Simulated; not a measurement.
# Geometry relaxation, with input and output: Te (part 2 of 2)

The same run, continued: Te (P3₁21, 3 atoms in the cell); DFT PBE+D3(BJ), scalar-relativistic, plane waves, PAW, no spin polarisation; cutoff 420 eV, 9×9×6 k-mesh, Gaussian smearing of 0.01 eV. The structure derives from an entry of the Crystallography Open Database.

Geometry of the input (Å; fractional positions):
```
4.4540  0.0000  0.0000
-2.2270  3.8573  0.0000
0.0000  0.0000  5.9240
Te 0.2690  0.0000  0.3333
Te -0.0000  0.2690  0.6667
Te 0.7310  0.7310  0.0000
```

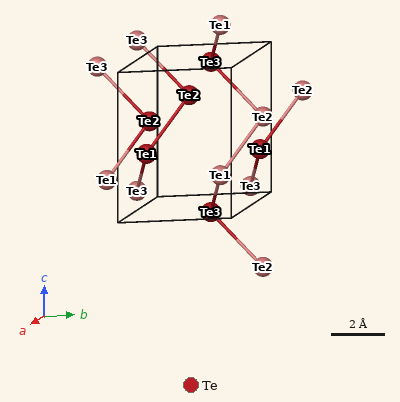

*The geometry at step 2 of the log (ball-and-stick view of the cell of the calculation, seen at an oblique angle; neighbours outside the cell are drawn fainter; atoms are numbered from 1 in the order of the input).*

What the program printed, continued:
```
relax step   3: F+E_penalty+E_count = -20941.18419023 eV  Δ(F+E_penalty+E_count) = -6.493e-3 eV  max|allowed force component| = 7.269e-2 eV/Å  Δτ_max = 0.0464 Å  P = -0.325 GPa  Ω = 96.561 Å³  energy of the carried Pulay correction = +8.442e-4 eV  (5 SCF iters, dr2 threshold 3.00e-7 eV, accepted)
Crystal: 3 atoms, lattice volume = 95.986 Å³
Basis set: ecut = 420 eV, 1885 PW (Γ), exchange–correlation on 60×60×80 points (8 copies of the dense FFT grid, shifted against one another)
iter 1 solved again at ethr=4.88e-7 eV; its pass at ethr=3.10e-3 eV (dr2=2.34e-4 eV) is discarded
SCF iter   1: F=—  HF=-20941.186182 eV  |F-HF|=—  |Δ(HF+E_count)|=         —  Δρ=4.91e-4  dr2=1.68e-4  ethr=4.88e-7  ⟨swp⟩=3.0  Hψ=10456  notcnv=0
preconditioner: auto → Resta (q_TF=auto, 2.431 Å⁻¹)  ε∞=4.4  [insulator: Δε(μ)=0.036 eV  Ē_g=8.720 eV  σ=0.010 eV  W_gap=0.99  n_scr=22 (ndim 8)  ℏωp=16.1 eV  f_vac=0.014  D(μ)=0.05/eV (n_scr^D=0)  ε∞_Penn≈4.4]
SCF iter   2: F=—  HF=-20941.186170 eV  |F-HF|=—  |Δ(HF+E_count)|=   1.21e-5  Δρ=2.83e-4  dr2=5.44e-5  ethr=3.50e-7  ⟨swp⟩=1.0  Hψ=1798  notcnv=0
SCF iter   3: F=—  HF=-20941.186168 eV  |F-HF|=—  |Δ(HF+E_count)|=   1.40e-6  Δρ=2.89e-5  dr2=6.88e-7  ethr=1.13e-7  ⟨swp⟩=2.0  Hψ=2216  notcnv=0
SCF iter   4: F=-20941.186169 eV  HF=-20941.186169 eV  |F-HF|=5.47e-8  |Δ(HF+E_count)|=   2.18e-7  Δρ=9.34e-6  dr2=7.80e-8  ethr=6.25e-10  ⟨swp⟩=11.3  Hψ=14506  notcnv=0
SCF 4 converged in 4 iterations: F = -20941.186169 eV  dr2 = 7.80e-8
relax step   4: F+E_penalty+E_count = -20941.18616860 eV  Δ(F+E_penalty+E_count) = -1.978e-3 eV  max|allowed force component| = 7.684e-3 eV/Å  Δτ_max = 0.0113 Å  P = +0.117 GPa  Ω = 95.986 Å³  energy of the carried Pulay correction = +9.401e-4 eV  (4 SCF iters, dr2 threshold 3.00e-7 eV, accepted)
Crystal: 3 atoms, lattice volume = 96.411 Å³
iter 1 solved again at ethr=1.09e-7 eV; its pass at ethr=3.10e-3 eV (dr2=5.21e-5 eV) is discarded
SCF iter   1: F=—  HF=-20941.186275 eV  |F-HF|=—  |Δ(HF+E_count)|=         —  Δρ=2.39e-4  dr2=3.78e-5  ethr=1.09e-7  ⟨swp⟩=3.0  Hψ=10318  notcnv=0
preconditioner: auto → Resta (q_TF=auto, 2.429 Å⁻¹)  ε∞=4.4  [insulator: Δε(μ)=0.036 eV  Ē_g=8.711 eV  σ=0.010 eV  W_gap=0.99  n_scr=22 (ndim 8)  ℏωp=16.0 eV  f_vac=0.015  D(μ)=0.06/eV (n_scr^D=0)  ε∞_Penn≈4.4]
SCF iter   2: F=—  HF=-20941.186273 eV  |F-HF|=—  |Δ(HF+E_count)|=   1.80e-6  Δρ=1.37e-4  dr2=1.26e-5  ethr=7.87e-8  ⟨swp⟩=1.0  Hψ=1798  notcnv=0
SCF iter   3: F=—  HF=-20941.186273 eV  |F-HF|=—  |Δ(HF+E_count)|=   7.06e-8  Δρ=1.51e-5  dr2=2.23e-7  ethr=2.63e-8  ⟨swp⟩=2.0  Hψ=2270  notcnv=0
SCF iter   4: F=-20941.186273 eV  HF=-20941.186273 eV  |F-HF|=2.32e-8  |Δ(HF+E_count)|=   1.13e-7  Δρ=5.29e-6  dr2=3.83e-8  ethr=1.40e-10  ⟨swp⟩=10.0  Hψ=11788  notcnv=0
SCF 5 converged in 4 iterations: F = -20941.186273 eV  dr2 = 3.83e-8
relax step   5: F+E_penalty+E_count = -20941.18627314 eV  Δ(F+E_penalty+E_count) = -1.045e-4 eV  max|allowed force component| = 3.213e-3 eV/Å  Δτ_max = 0.0061 Å  P = -0.009 GPa  Ω = 96.411 Å³  energy of the carried Pulay correction = +8.691e-4 eV  (4 SCF iters, dr2 threshold 6.71e-8 eV, accepted)
Initial wavefunctions: pseudopotential atomic-orbital guess (no wavefunctions were taken with the density)
iter 1 solved again at ethr=1.96e-7 eV; its pass at ethr=3.10e-3 eV (dr2=9.40e-5 eV) is discarded
SCF iter   1: F=—  HF=-20941.185443 eV  |F-HF|=—  |Δ(HF+E_count)|=         —  Δρ=5.18e-5  dr2=3.87e-7  ethr=1.96e-7  ⟨swp⟩=3.2  Hψ=13139  notcnv=0
preconditioner: auto → Resta (q_TF=auto, 2.429 Å⁻¹)  ε∞=4.4  [insulator: Δε(μ)=0.035 eV  Ē_g=8.711 eV  σ=0.010 eV  W_gap=0.99  n_scr=22 (ndim 8)  ℏωp=16.0 eV  f_vac=0.015  D(μ)=0.06/eV (n_scr^D=0)  ε∞_Penn≈4.4]
SCF iter   2: F=—  HF=-20941.185442 eV  |F-HF|=—  |Δ(HF+E_count)|=   1.47e-6  Δρ=2.62e-5  dr2=1.12e-7  ethr=8.07e-10  ⟨swp⟩=2.0  Hψ=3285  notcnv=0
SCF iter   3: F=—  HF=-20941.185442 eV  |F-HF|=—  |Δ(HF+E_count)|=   2.91e-7  Δρ=4.96e-6  dr2=1.02e-8  ethr=2.33e-10  ⟨swp⟩=2.0  Hψ=3286  notcnv=0
SCF iter   4: F=—  HF=-20941.185442 eV  |F-HF|=—  |Δ(HF+E_count)|=   1.13e-8  Δρ=5.84e-7  dr2=3.47e-10  ethr=2.12e-11  ⟨swp⟩=2.0  Hψ=2356  notcnv=0
SCF iter   5: F=—  HF=-20941.185442 eV  |F-HF|=—  |Δ(HF+E_count)|=  6.44e-10  Δρ=1.63e-7  dr2=3.38e-11  ethr=1.00e-12  ⟨swp⟩=2.0  Hψ=2313  notcnv=0
SCF iter   6: F=-20941.185442 eV  HF=-20941.185442 eV  |F-HF|=7.28e-12  |Δ(HF+E_count)|=  2.91e-11  Δρ=5.62e-8  dr2=2.88e-12  ethr=1.00e-12  ⟨swp⟩=6.4  Hψ=7598  notcnv=0
SCF 6 converged in 6 iterations: F = -20941.185442 eV  dr2 = 2.88e-12
relax step   6: F+E_penalty+E_count = -20941.18544233 eV  Δ(F+E_penalty+E_count) = +8.308e-4 eV  max|allowed force component| = 3.185e-3 eV/Å  Δτ_max = 0.0000 Å  P = -0.010 GPa  Ω = 96.411 Å³  stress off target by 1.66e-2 GPa  SCF on the basis re-selected at this cell (its energy is not comparable with the rows above)  (6 SCF iters)
basis re-selected at this cell: Δ(F+E_penalty+E_count) = +8.308e-4 eV, ΔP = -0.001 GPa vs the last step (what re-selecting the basis moved, of the pressure what is left beyond the Pulay correction that the steps carried, after the strain that the cell walked since its last selection, with what the two solves' SCF thresholds leave and, on support functions, any second-order correction that the steps lacked; it is no measure of the basis error at this ecutwfc). This SCF's stress stands 1.66e-2 GPa from its target on what of the cell is left free (relax.cell.stress_tol is 5.00e-2 GPa) and its largest allowed force component is 3.18e-3 eV/Å (relax.f_tol is 5.00e-3 eV/Å): within both
SCF converged after 6 iterations
Free energy (F): -20941.185442 eV
Harris-Foulkes:  -20941.185442 eV  (|F-HF|=7.28e-12)
Internal energy: -20941.185439 eV  (E = F + TS)
E sigma→0 (E₀):  -20941.185441 eV
Entropy (-TS):   -0.000003 eV (-0.001 meV/atom)
Fermi energy:    9.660382 eV
--- Per-component energies (eV) ---
  E_band       = -762.641938
  E_kinetic    = 541.076032
  E_local      = -3629.187478  (includes V_loc(G=0)·N_el)
  E_nonlocal   = -931.366285
  E_hartree    = 2353.460170
  E_xc         = -372.862101
  E_vxc        = -312.262431  (∫ρ·V_xc dr)
  E_paw        = -13985.739758  (= ΣΔE_a)
  E_vpaw       = -1137.821498  (= ΣTr[D̂ρ^β])
  E_aug_tail   = -0.000639  (compensation charges beyond the density's cutoff)
  E_ewald      = -4915.196772
  E_disp       = -1.368608  (pairwise vdW)
  E_smearing   = -0.000003  (= −TS)
  E_closure    = 0.000000  (closes the sum)
  Σ components = -20941.185442   (vs F -20941.185442, Δ=0.00e0)
--- Forces (eV/Å), atoms counted from 1 ---
  atom   1  Te     0.00318495     0.00000000     0.00000000
  atom   2  Te    -0.00159248     0.00275825    -0.00000000
  atom   3  Te    -0.00159248    -0.00275825     0.00000000
  max |Σ_I F_I| component: 3.47e-18 eV/Å
--- Stress (GPa, compression-positive) ---
       -0.016631       0.000000       0.000000
       -0.000000      -0.016631      -0.000000
        0.000000       0.000000       0.003196
  P = ⅓ Tr σ = -0.0100 GPa (-0.100 kbar)
--- Band table (eV; the first three rows and the last of 62) ---
  k-point 0: bands = ["-27.8559", "-27.8559", "-27.8154", "-27.8154", "-27.8146", "-27.7521", "-27.6971", "-27.6971", "-27.6967", "-27.6702", "-27.6638", "-27.6638", "-27.6393", "-27.6281", "-27.6281", "-4.2370", "-0.8684", "-0.8684", "6.7091", "7.0492", "7.0492", "7.8755", "7.8755", "8.5021", "10.6408", "10.6408", "11.3307", "14.5503", "14.5503"]
  k-point 1: bands = ["-27.8652", "-27.8440", "-27.8198", "-27.8154", "-27.8092", "-27.7574", "-27.6986", "-27.6970", "-27.6950", "-27.6697", "-27.6642", "-27.6642", "-27.6369", "-27.6316", "-27.6253", "-4.1360", "-1.8263", "0.1339", "6.5126", "6.7504", "7.1797", "7.9822", "8.1504", "8.5484", "10.4179", "10.4527", "11.0491", "13.9758", "15.3379"]
  k-point 2: bands = ["-27.8709", "-27.8320", "-27.8226", "-27.8179", "-27.8000", "-27.7706", "-27.6991", "-27.6978", "-27.6931", "-27.6685", "-27.6653", "-27.6649", "-27.6345", "-27.6316", "-27.6246", "-3.8349", "-2.6631", "1.0105", "5.8663", "6.8561", "7.1014", "8.2308", "8.5822", "8.6785", "10.0322", "10.0858", "10.4637", "13.5316", "14.8776"]
  k-point 61: bands = ["-27.8711", "-27.8212", "-27.8212", "-27.8183", "-27.7833", "-27.7833", "-27.7007", "-27.7007", "-27.6884", "-27.6723", "-27.6635", "-27.6635", "-27.6453", "-27.6453", "-27.6108", "-2.1102", "-2.1102", "-0.8767", "4.2174", "4.2539", "4.2539", "8.7625", "9.6421", "9.6421", "9.6770", "10.5740", "10.5740", "15.7374", "16.0460"]
--- Relaxed structure (5 steps of the walk, 5 accepted, 1 SCFs on fresh bases) ---
  F+E_penalty+E_count = -20941.18544233 eV   max|allowed force component| = 3.185e-3 eV/Å   (the final SCF, on the basis selected at the relaxed cell)
  cell:  # Å, volume = 96.4113 Å³
    - [4.31958764889754, 0.0, -2.939647877294236e-33]
    - [-2.15979382444877, 3.7408726378187667, 3.167030431925657e-33]
    - [-3.909850477097324e-33, 2.606566984731549e-33, 5.966405565334886]
  atoms:
    - { symbol: Te, position: [0.284457470033037, 0.0, 0.3333333333333333] }
    - { symbol: Te, position: [-2.7755575615628914e-17, 0.28445747003303695, 0.6666666666666666] }
    - { symbol: Te, position: [0.7155425299669631, 0.715542529966963, -2.8898341126674643e-35] }
```

Trajectory as extended XYZ (Å, eV, eV/Å), 6 frames, from step=1 to step=6:
```
3
Lattice="4.4540 0.0000 0.0000 -2.2270 3.8573 0.0000 0.0000 0.0000 5.9240" Properties=species:S:1:pos:R:3:forces:R:3 step=1 energy=-20941.15159 pressure_GPa=-0.74
Te    1.1981    0.0000    1.9747    0.1536   0.0000   0.0000
Te   -0.5991    1.0376    3.9493   -0.0768   0.1330   0.0000
Te    1.6279    2.8197    0.0000   -0.0768  -0.1330   0.0000
3
Lattice="4.3803 0.0000 0.0000 -2.1902 3.7935 0.0000 0.0000 0.0000 5.8850" Properties=species:S:1:pos:R:3:forces:R:3 step=2 energy=-20941.17770 pressure_GPa=0.20
Te    1.2174    0.0000    1.9617    0.1075   0.0000   0.0000
Te   -0.6087    1.0543    3.9234   -0.0538   0.0931   0.0000
Te    1.5815    2.7392    0.0000   -0.0538  -0.0931   0.0000
3
Lattice="4.3286 0.0000 0.0000 -2.1643 3.7487 0.0000 0.0000 0.0000 5.9509" Properties=species:S:1:pos:R:3:forces:R:3 step=3 energy=-20941.18419 pressure_GPa=-0.33
Te    1.2482    0.0000    1.9836   -0.0727   0.0000   0.0000
Te   -0.6241    1.0809    3.9672    0.0363  -0.0630   0.0000
Te    1.5402    2.6677    0.0000    0.0363   0.0630   0.0000
3
Lattice="4.3126 0.0000 0.0000 -2.1563 3.7348 0.0000 0.0000 0.0000 5.9593" Properties=species:S:1:pos:R:3:forces:R:3 step=4 energy=-20941.18617 pressure_GPa=0.12
Te    1.2326    0.0000    1.9864   -0.0077   0.0000   0.0000
Te   -0.6163    1.0675    3.9729    0.0038  -0.0067   0.0000
Te    1.5400    2.6673    0.0000    0.0038   0.0067   0.0000
3
Lattice="4.3196 0.0000 0.0000 -2.1598 3.7409 0.0000 0.0000 0.0000 5.9664" Properties=species:S:1:pos:R:3:forces:R:3 step=5 energy=-20941.18627 pressure_GPa=-0.01
Te    1.2287    0.0000    1.9888    0.0032   0.0000   0.0000
Te   -0.6144    1.0641    3.9776   -0.0016   0.0028   0.0000
Te    1.5454    2.6768    0.0000   -0.0016  -0.0028   0.0000
3
Lattice="4.3196 0.0000 0.0000 -2.1598 3.7409 0.0000 0.0000 0.0000 5.9664" Properties=species:S:1:pos:R:3:forces:R:3 step=6 energy=-20941.18544 pressure_GPa=-0.01
Te    1.2287    0.0000    1.9888    0.0032   0.0000   0.0000
Te   -0.6144    1.0641    3.9776   -0.0016   0.0028   0.0000
Te    1.5454    2.6768    0.0000   -0.0016  -0.0028   0.0000
```

Summary:

```csv
quantity,value
outcome,converged
space group (tolerance 0.01 Å),P3₁21 (152)
electrons treated,48
free energy,−20941.1854 eV
Fermi energy,9.660 eV
gap on the k-point mesh,0.03 eV
pressure,−0.01 GPa
final volume,96.41 Å³
largest force (length of the vector) at the end,0.003 eV/Å
final cell,"a = 4.320 Å, b = 4.320 Å, c = 5.966 Å, α = 90.00°, β = 90.00°, γ = 120.00°"
hardware,"2 threads of Intel Xeon @ 2.50GHz (Skylake/Cascade Lake), 12 GiB of memory available, shared host"
wall time,54 s (CPU time 1.8 min)
peak memory,0.49 GiB
```
